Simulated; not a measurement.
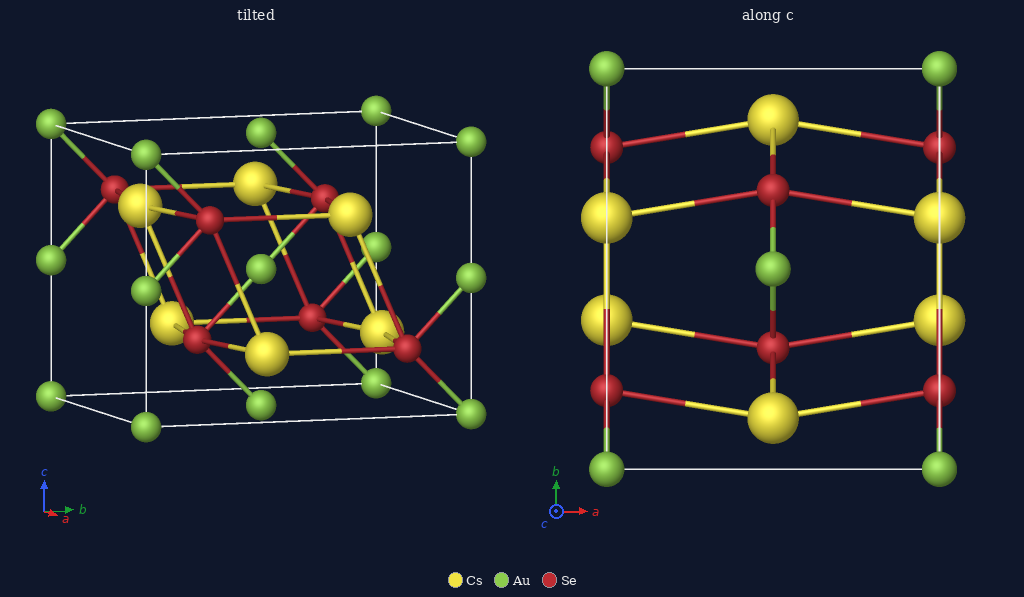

An orthographic ball-and-stick view of the structure, slightly off an axis and along the c axis. The conventional unit cell is outlined; an atom on or near a face, edge or corner is repeated at each equivalent position. Cell: a = 7.09 Å, b = 8.54 Å, c = 6.79 Å, α = 90.00°, β = 90.00°, γ = 90.00°.

Note that this is a structure as deposited in the Crystallography Open Database, scaled to 97.1 % of the listed volume, and that it hasn't been relaxed. The program was used for an electronic-structure calculation on it.

Question: Notes on the structure:

Answer: Its composition is CsAuSe. Its lattice is base-centred orthorhombic, its space group Cmcm (No. 63). In the cell are 4 Cs, 4 Au, 4 Se, which makes 4 formula units. The coordination shell of Au holds two Se in a linear arrangement at about 2.4 Å. Every Se atom has five Cs and two Au (about 3.6 to 3.7 Å to Cs, 2.4 Å to Au) as neighbours. With all bonds counted the structure is a three-dimensional framework. Leaving out the bonds to Cs, what remains is AuSe chains along [001].

Setup: unnamed code, DFT, PAW plane waves, PBE; plane waves to 420 eV, k-points about 0.23 Å⁻¹ apart, Methfessel-Paxton smearing of 0.011 eV, no spin polarisation.

Question: Metal or not?

Answer: A semiconductor at this level, with a gap of 1.73 eV on the k-mesh.

Question: How charged are the atoms, by the Bader scheme?

Answer: Cs +0.77 e; Au -0.21 e; Se -0.56 e.

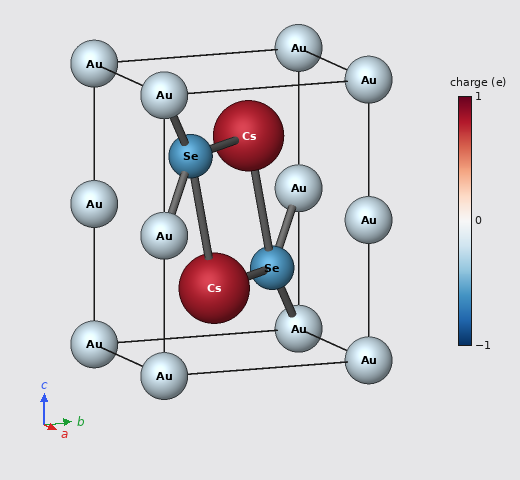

The atoms coloured by those charges. The run's cell of 6 atoms is drawn, so axes and origin can differ from the first picture.

Question: Can this geometry be taken as optimised?

Answer: No. The largest force is 0.97 eV/Å, on Se. The pressure is 3.6 GPa, so the cell would expand.

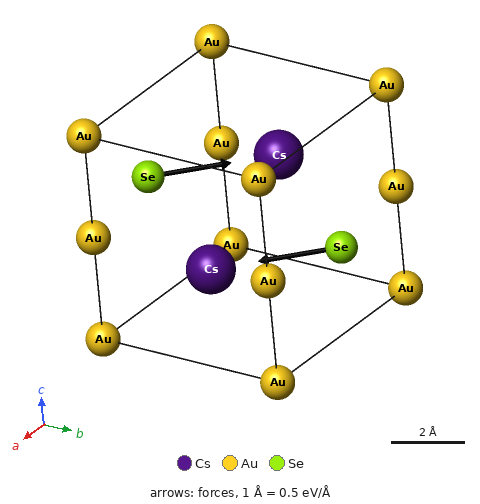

The forces as arrows. The run's cell of 6 atoms is drawn, so axes and origin can differ from the first picture.

Cost: the run behind this (6 atoms in its input) needed 96 s (wall time) on one thread (processor not recorded). The program was a development build.
